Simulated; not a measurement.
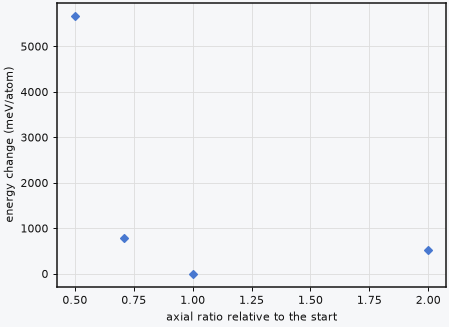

The figure shows the energy change against relative axial ratio.

How it was computed, with an electronic-structure code: deformation of a crystal at fixed volume, lengths along the axis scaled against those across it, fractional coordinates fixed, by plane-wave density functional theory with PAW datasets, free energies less that of the undisturbed cell, pressure positive in compression; scalar-relativistic. Level: r2SCAN, no spin polarisation.

**For which of these solids was it computed?**
A. C, P6_3/mmc (No. 194), 5.7 Å³/atom, path axial
B. Al, Im-3m (No. 229), 16.2 Å³/atom, path trigonal
C. Ta, Fm-3m (No. 225), 18.8 Å³/atom, path tetragonal

B, Al: energy change from 0 meV/atom to 5672 meV/atom. The others give: C, energy change from 0 meV/atom to 944 meV/atom; Ta, energy change from −228 meV/atom to 279 meV/atom.

For C, limits of the calculation: gap closes along the scan on a mesh chosen for the insulator; the atomic fractions, and in a volume scan the shape, are frozen while scaling, which makes layered, chain and framework solids too stiff.

For Ta, limits of the calculation: reference crystal is not relaxed.

Timing: 26 of the runs behind this (r2SCAN single point) took 3.3 to 70 s of wall time each (median 15 s), on one thread of various Arm Neoverse and Intel Xeon processors. Launch command: `dft run input.yaml --threads 1 --pin off --max-ram 2560MiB --backend cpu --events-out ev --progress --plain --runs-dir out`. The hosts were shared with other jobs. The program was a development build.
